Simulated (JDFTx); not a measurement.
**Geometry relaxation of Te (part 2 of 2)**

The same run, continued: Te (R-3m, 1 atom in the cell); Kohn-Sham DFT of a periodic cell, SCAN, SG15-PBE-1.2, no spin polarisation (JDFTx 1.7.0 (patched build)); cutoff 1088.45 eV, 4×4×4 k-mesh, fermi-dirac of 0.05 eV. The structure derives from a Materials Project entry.

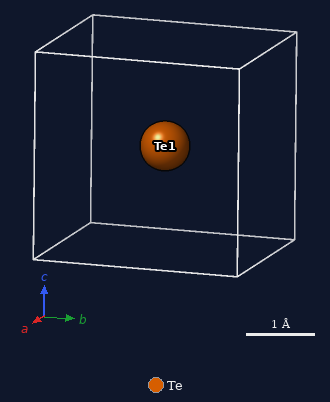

*The geometry at step 3 of the log (ball-and-stick view of the cell of the calculation, seen slightly off an axis; atoms are numbered from 1 in the order of the input).*

The program's output, continued:
```
# Strain tensor in Cartesian coordinates:
[   -0.0145678            0            0  ]
[            0   -0.0145678            0  ]
[            0            0 -0.000870934  ]

# Stress tensor in Cartesian coordinates [Eh/a0^3]:
[   2.3771e-05            0            0  ]
[            0   2.3771e-05            0  ]
[            0            0 -4.23672e-05  ]

# Ionic positions in lattice coordinates:
ion Te   0.500000000000000   0.500000000000000   0.500000000000000 1

# Forces in Cartesian coordinates:
force Te  -0.000000000000000  -0.000000000000000   0.000000000000000 1

# Energy components:
   Eewald =      -61.7421339998767067
       EH =       20.1962337002523533
     Eloc =      -58.9945370888619891
      Enl =      -21.4540687103975465
      Exc =       -8.8951731058155037
       KE =       43.8620017391409718
-------------------------------------
     Etot =      -87.0276774655584404
       TS =        0.0003949957067276
-------------------------------------
        F =      -87.0280724612651682

LatticeMinimize: Iter:   2  F: -87.028072461265168  |grad|_K:  1.855e-03  alpha:  1.000e+00  linmin: -6.105e-01

-------- Electronic minimization -----------
Will mix electronic and kinetic density at each iteration.
	FillingsUpdate:  mu: +0.381757651  nElectrons: 16.000000
	FillingsUpdate:  mu: +0.384764241  nElectrons: 16.000000
SCF: Cycle:  0   F: -87.028010564327474   dF: -7.484e-03   |Residual|: 1.086e-01   |deigs|: 5.020e-04
	FillingsUpdate:  mu: +0.383867629  nElectrons: 16.000000
SCF: Cycle:  1   F: -87.028140255229502   dF: -1.297e-04   |Residual|: 5.602e-02   |deigs|: 1.194e-03
	FillingsUpdate:  mu: +0.383087841  nElectrons: 16.000000
[... 7 further cycles ...]
SCF: Cycle:  9   F: -87.028177251943475   dF: -8.183e-11   |Residual|: 8.251e-06   |deigs|: 1.007e-06
	FillingsUpdate:  mu: +0.383206174  nElectrons: 16.000000
SCF: Cycle: 10   F: -87.028177251984459   dF: -4.098e-11   |Residual|: 2.400e-06   |deigs|: 4.163e-07
SCF: Converged (|Delta E|<1.000000e-09 for 2 iters).

Setting wave functions to eigenvectors of Hamiltonian
LatticeMinimize: 	Wolfe criterion not satisfied: alpha: 1  (E-E0)/|gdotd0|: -0.974194  gdotd/gdotd0: 0.943726 (taking cubic step)

-------- Electronic minimization -----------
Will mix electronic and kinetic density at each iteration.
	FillingsUpdate:  mu: +0.383206174  nElectrons: 16.000000
	FillingsUpdate:  mu: +0.389337644  nElectrons: 16.000000
SCF: Cycle:  0   F: -87.027623414716999   dF: -2.972e-02   |Residual|: 2.176e-01   |deigs|: 2.004e-03
	FillingsUpdate:  mu: +0.387622034  nElectrons: 16.000000
SCF: Cycle:  1   F: -87.028220518399138   dF: -5.971e-04   |Residual|: 1.118e-01   |deigs|: 2.482e-03
	FillingsUpdate:  mu: +0.386014112  nElectrons: 16.000000
[... 7 further cycles ...]
SCF: Cycle:  9   F: -87.028353880147463   dF: -1.571e-10   |Residual|: 1.194e-05   |deigs|: 5.839e-07
	FillingsUpdate:  mu: +0.386551949  nElectrons: 16.000000
SCF: Cycle: 10   F: -87.028353880191190   dF: -4.373e-11   |Residual|: 2.631e-06   |deigs|: 3.947e-07
SCF: Converged (|Delta E|<1.000000e-09 for 2 iters).

Setting wave functions to eigenvectors of Hamiltonian
# Lattice vectors:
R =
[      4.23896     -4.23896            0  ]
[      2.44736      2.44736     -4.89473  ]
[      3.26618      3.26618      3.26618  ]
unit cell volume = 203.305

# Strain tensor in Cartesian coordinates:
[   -0.0272107            0            0  ]
[            0   -0.0272107            0  ]
[            0            0    0.0221377  ]

# Stress tensor in Cartesian coordinates [Eh/a0^3]:
[  1.50175e-05            0            0  ]
[            0  1.50175e-05            0  ]
[            0            0 -2.91471e-05  ]

# Ionic positions in lattice coordinates:
ion Te   0.500000000000000   0.500000000000000   0.500000000000000 1

# Forces in Cartesian coordinates:
force Te   0.000000000000000  -0.000000000000000  -0.000000000000000 1

# Energy components:
   Eewald =      -61.7795424168126033
       EH =       20.1868763379614720
     Eloc =      -58.9490033102229845
      Enl =      -21.4556479165123122
      Exc =       -8.8968202633780642
       KE =       43.8660514341024239
-------------------------------------
     Etot =      -87.0280861348620647
       TS =        0.0002677453291255
-------------------------------------
        F =      -87.0283538801911902

LatticeMinimize: Iter:   3  F: -87.028353880191190  |grad|_K:  1.233e-03  alpha:  3.000e+00  linmin: -9.991e-01

-------- Electronic minimization -----------
Will mix electronic and kinetic density at each iteration.
	FillingsUpdate:  mu: +0.386551949  nElectrons: 16.000000
	FillingsUpdate:  mu: +0.384298103  nElectrons: 16.000000
SCF: Cycle:  0   F: -87.021084299036232   dF: -2.400e-01   |Residual|: 6.152e-01   |deigs|: 1.654e-02
	FillingsUpdate:  mu: +0.387264221  nElectrons: 16.000000
SCF: Cycle:  1   F: -87.027397266195010   dF: -6.313e-03   |Residual|: 3.134e-01   |deigs|: 7.319e-03
	FillingsUpdate:  mu: +0.389489396  nElectrons: 16.000000
[... 8 further cycles ...]
SCF: Cycle: 10   F: -87.028476543237574   dF: -1.245e-10   |Residual|: 4.453e-06   |deigs|: 2.659e-06
	FillingsUpdate:  mu: +0.390040439  nElectrons: 16.000000
SCF: Cycle: 11   F: -87.028476543265953   dF: -2.838e-11   |Residual|: 1.755e-06   |deigs|: 2.833e-06
SCF: Converged (|Delta E|<1.000000e-09 for 2 iters).

Setting wave functions to eigenvectors of Hamiltonian
# Lattice vectors:
R =
[       4.1438      -4.1438            0  ]
[      2.39242      2.39242     -4.78484  ]
[      3.41809      3.41809      3.41809  ]
unit cell volume = 203.316

# Strain tensor in Cartesian coordinates:
[   -0.0490489            0            0  ]
[            0   -0.0490489            0  ]
[            0            0    0.0696778  ]

# Stress tensor in Cartesian coordinates [Eh/a0^3]:
[ -2.16713e-06            0            0  ]
[            0 -2.16713e-06            0  ]
[            0            0 -5.54283e-07  ]

# Ionic positions in lattice coordinates:
ion Te   0.500000000000000   0.500000000000000   0.500000000000000 1

# Forces in Cartesian coordinates:
force Te   0.000000000000000  -0.000000000000000  -0.000000000000000 1

# Energy components:
   Eewald =      -61.7629538150364255
       EH =       20.2033790650413962
     Eloc =      -58.9825810387203475
      Enl =      -21.4556315812662106
      Exc =       -8.8972546312408536
       KE =       43.8668699465944769
-------------------------------------
     Etot =      -87.0281720546279587
       TS =        0.0003044886379936
-------------------------------------
        F =      -87.0284765432659526

LatticeMinimize: Iter:   4  F: -87.028476543265953  |grad|_K:  1.065e-04  alpha:  1.000e+00  linmin:  4.078e-01

-------- Electronic minimization -----------
Will mix electronic and kinetic density at each iteration.
	FillingsUpdate:  mu: +0.390040439  nElectrons: 16.000000
	FillingsUpdate:  mu: +0.383790942  nElectrons: 16.000000
SCF: Cycle:  0   F: -87.028311853769921   dF: -8.331e-04   |Residual|: 1.196e-01   |deigs|: 6.525e-05
	FillingsUpdate:  mu: +0.384879100  nElectrons: 16.000000
SCF: Cycle:  1   F: -87.028431212154175   dF: -1.194e-04   |Residual|: 5.828e-02   |deigs|: 3.544e-03
	FillingsUpdate:  mu: +0.385786710  nElectrons: 16.000000
[... 6 further cycles ...]
SCF: Cycle:  8   F: -87.028470859613677   dF: -3.493e-10   |Residual|: 1.480e-05   |deigs|: 3.266e-06
	FillingsUpdate:  mu: +0.385645471  nElectrons: 16.000000
SCF: Cycle:  9   F: -87.028470859697023   dF: -8.335e-11   |Residual|: 4.481e-06   |deigs|: 2.660e-06
SCF: Converged (|Delta E|<1.000000e-09 for 2 iters).

Setting wave functions to eigenvectors of Hamiltonian
LatticeMinimize: 	Wolfe criterion not satisfied: alpha: 1  (E-E0)/|gdotd0|: 2.18585  gdotd/gdotd0: -5.37894 (taking cubic step)

-------- Electronic minimization -----------
Will mix electronic and kinetic density at each iteration.
	FillingsUpdate:  mu: +0.385645471  nElectrons: 16.000000
	FillingsUpdate:  mu: +0.390879891  nElectrons: 16.000000
SCF: Cycle:  0   F: -87.028362610170561   dF: -5.980e-04   |Residual|: 1.021e-01   |deigs|: 4.682e-05
	FillingsUpdate:  mu: +0.389994856  nElectrons: 16.000000
SCF: Cycle:  1   F: -87.028447869061353   dF: -8.526e-05   |Residual|: 4.964e-02   |deigs|: 2.988e-03
	FillingsUpdate:  mu: +0.389239863  nElectrons: 16.000000
[... 6 further cycles ...]
SCF: Cycle:  8   F: -87.028476749414466   dF: -2.401e-10   |Residual|: 1.676e-05   |deigs|: 3.227e-06
	FillingsUpdate:  mu: +0.389357561  nElectrons: 16.000000
SCF: Cycle:  9   F: -87.028476749485591   dF: -7.113e-11   |Residual|: 3.021e-06   |deigs|: 6.432e-06
SCF: Converged (|Delta E|<1.000000e-09 for 2 iters).

Setting wave functions to eigenvectors of Hamiltonian
# Lattice vectors:
R =
[      4.14563     -4.14563            0  ]
[      2.39348      2.39348     -4.78696  ]
[      3.41847      3.41847      3.41847  ]
unit cell volume = 203.518

# Strain tensor in Cartesian coordinates:
[    -0.048628            0            0  ]
[            0    -0.048628            0  ]
[            0            0    0.0697977  ]

# Stress tensor in Cartesian coordinates [Eh/a0^3]:
[ -2.22408e-07            0            0  ]
[            0 -2.22408e-07            0  ]
[            0            0  1.39626e-06  ]

# Ionic positions in lattice coordinates:
ion Te   0.500000000000000   0.500000000000000   0.500000000000000 1

# Forces in Cartesian coordinates:
force Te  -0.000000000000000   0.000000000000000  -0.000000000000000 1

# Energy components:
   Eewald =      -61.7423983689647571
       EH =       20.2147273976433226
     Eloc =      -59.0140884563428259
      Enl =      -21.4557665725989786
      Exc =       -8.8969130434270838
       KE =       43.8662674866665725
-------------------------------------
     Etot =      -87.0281715570237395
       TS =        0.0003051924618566
-------------------------------------
        F =      -87.0284767494855913

LatticeMinimize: Iter:   5  F: -87.028476749485591  |grad|_K:  4.899e-05  alpha:  1.572e-01  linmin: -4.645e-02

-------- Electronic minimization -----------
Will mix electronic and kinetic density at each iteration.
	FillingsUpdate:  mu: +0.389357561  nElectrons: 16.000000
	FillingsUpdate:  mu: +0.389529616  nElectrons: 16.000000
SCF: Cycle:  0   F: -87.028476281382879   dF: -8.266e-06   |Residual|: 3.858e-03   |deigs|: 2.963e-04
	FillingsUpdate:  mu: +0.389496373  nElectrons: 16.000000
SCF: Cycle:  1   F: -87.028476722776077   dF: -4.414e-07   |Residual|: 2.391e-03   |deigs|: 1.152e-04
	FillingsUpdate:  mu: +0.389455158  nElectrons: 16.000000
[... 3 further cycles ...]
SCF: Cycle:  5   F: -87.028476838278479   dF: -8.017e-10   |Residual|: 4.386e-05   |deigs|: 1.755e-06
	FillingsUpdate:  mu: +0.389472514  nElectrons: 16.000000
SCF: Cycle:  6   F: -87.028476838455191   dF: -1.767e-10   |Residual|: 9.854e-06   |deigs|: 1.001e-06
SCF: Converged (|Delta E|<1.000000e-09 for 2 iters).

Setting wave functions to eigenvectors of Hamiltonian
# Lattice vectors:
R =
[      4.14597     -4.14597            0  ]
[      2.39368      2.39368     -4.78735  ]
[       3.4174       3.4174       3.4174  ]
unit cell volume = 203.488

# Strain tensor in Cartesian coordinates:
[   -0.0485498            0            0  ]
[            0   -0.0485498            0  ]
[            0            0    0.0694626  ]

# Stress tensor in Cartesian coordinates [Eh/a0^3]:
[ -5.02266e-07            0            0  ]
[            0 -5.02266e-07            0  ]
[            0            0  1.01009e-06  ]

# Ionic positions in lattice coordinates:
ion Te   0.500000000000000   0.500000000000000   0.500000000000000 1

# Forces in Cartesian coordinates:
force Te  -0.000000000000000  -0.000000000000000  -0.000000000000000 1

# Energy components:
   Eewald =      -61.7454233289702898
       EH =       20.2130843700380787
     Eloc =      -59.0094865365914103
      Enl =      -21.4557393209419587
      Exc =       -8.8969662112317991
       KE =       43.8663599821081647
-------------------------------------
     Etot =      -87.0281710455892181
       TS =        0.0003057928659664
-------------------------------------
        F =      -87.0284768384551910

LatticeMinimize: Iter:   6  F: -87.028476838455191  |grad|_K:  4.226e-05  alpha:  1.000e+00  linmin: -9.671e-01
LatticeMinimize: Converged (|Delta F|<1.000000e-06 for 2 iters).

Dumping 'run.eigStats' ...
	eMin: -0.937286 at state 0 ( [ +0.000000 +0.000000 +0.000000 ] spin 0 )
	HOMO: +0.376077 at state 8 ( [ +0.250000 +0.250000 +0.500000 ] spin 0 )
	mu  : +0.389473
	LUMO: +0.391758 at state 11 ( [ +0.250000 +0.500000 -0.250000 ] spin 0 )
	eMax: +1.396306 at state 12 ( [ +0.500000 +0.500000 +0.500000 ] spin 0 )
	HOMO-LUMO gap: +0.015681
	Optical gap  : +0.017227 at state 8 ( [ +0.250000 +0.250000 +0.500000 ] spin 0 )
Done!
```

Trajectory as extended XYZ (Å, eV, eV/Å), 7 frames, from step=0 to step=6:
```
1
Lattice="2.3059 1.3313 1.6910 -2.3059 1.3313 1.6910 0.0000 -2.6626 1.6910" Properties=species:S:1:pos:R:3:forces:R:3 step=0 energy=-2368.14634
Te    0.0000    0.0000    2.5364    0.0000   0.0000   0.0000
1
Lattice="2.2987 1.3272 1.6899 -2.2987 1.3272 1.6899 0.0000 -2.6543 1.6899" Properties=species:S:1:pos:R:3:forces:R:3 step=1 energy=-2368.14883
Te    0.0000    0.0000    2.5348    0.0000   0.0000   0.0000
1
Lattice="2.2723 1.3119 1.6895 -2.2723 1.3119 1.6895 0.0000 -2.6238 1.6895" Properties=species:S:1:pos:R:3:forces:R:3 step=2 energy=-2368.15449
Te    0.0000    0.0000    2.5342    0.0000   0.0000   0.0000
1
Lattice="2.2432 1.2951 1.7284 -2.2432 1.2951 1.7284 0.0000 -2.5902 1.7284" Properties=species:S:1:pos:R:3:forces:R:3 step=3 energy=-2368.16215
Te    0.0000    0.0000    2.5926    0.0000   0.0000   0.0000
1
Lattice="2.1928 1.2660 1.8088 -2.1928 1.2660 1.8088 0.0000 -2.5320 1.8088" Properties=species:S:1:pos:R:3:forces:R:3 step=4 energy=-2368.16549
Te    0.0000    0.0000    2.7132    0.0000   0.0000   0.0000
1
Lattice="2.1938 1.2666 1.8090 -2.1938 1.2666 1.8090 0.0000 -2.5332 1.8090" Properties=species:S:1:pos:R:3:forces:R:3 step=5 energy=-2368.16550
Te    0.0000    0.0000    2.7135    0.0000   0.0000   0.0000
1
Lattice="2.1940 1.2667 1.8084 -2.1940 1.2667 1.8084 0.0000 -2.5334 1.8084" Properties=species:S:1:pos:R:3:forces:R:3 step=6 energy=-2368.16550
Te    0.0000    0.0000    2.7126    0.0000   0.0000   0.0000
```

The run was set up as follows.

Input file:
```
lattice \
    2.3059043427    -2.3059043427     0.0000000000 \
    1.3313144930     1.3313144930    -2.6626289860 \
    1.6909537039     1.6909537039     1.6909537039
latt-scale 1.889726124626 1.889726124626 1.889726124626
coords-type Lattice
ion Te     0.5000000000     0.5000000000     0.5000000000 1

ion-species pseudo/Te.upf
elec-cutoff 40
elec-ex-corr mgga-x-scan mgga-c-scan
kpoint-folding 4 4 4
elec-smearing Fermi 0.0018374661
elec-n-bands 14
electronic-SCF nIterations 100 energyDiffThreshold 1e-09
electronic-minimize nIterations 30 energyDiffThreshold 1e-7
forces-output-coords Cartesian
lattice-minimize nIterations 40 energyDiffThreshold 1e-6

dump-name run.$VAR
dump End Ecomponents EigStats BandEigs Kpoints Forces Stress ElecDensity KEdensity
```

Launched with:
```bash
jdftx -c 1 -i Te.in -o Te.out
```

Key numbers:

```json
{"quantity": "outcome", "value": "converged"}
{"quantity": "space group (tolerance 0.01 Å)", "value": "R-3m (166)"}
{"quantity": "electrons treated", "value": "16"}
{"quantity": "free energy", "value": "−2368.1655 eV"}
{"quantity": "Fermi energy", "value": "10.598 eV"}
{"quantity": "gap on the k-point mesh", "value": "none (metallic)"}
{"quantity": "pressure", "value": "0.00 GPa"}
{"quantity": "final volume", "value": "30.15 Å³"}
{"quantity": "largest force (length of the vector) at the end", "value": "under 0.001 eV/Å"}
{"quantity": "final cell", "value": "a = 3.113 Å, b = 3.113 Å, c = 3.113 Å, α = 89.64°, β = 89.64°, γ = 89.64°"}
{"quantity": "hardware", "value": "1 thread of Arm Neoverse V1, 24 GiB of memory available, shared host"}
```

Points of doubt noted for this run: coarse mesh; metagga forces on grid. The k-point mesh may be coarse for a cell of this size, so the results may not be converged.
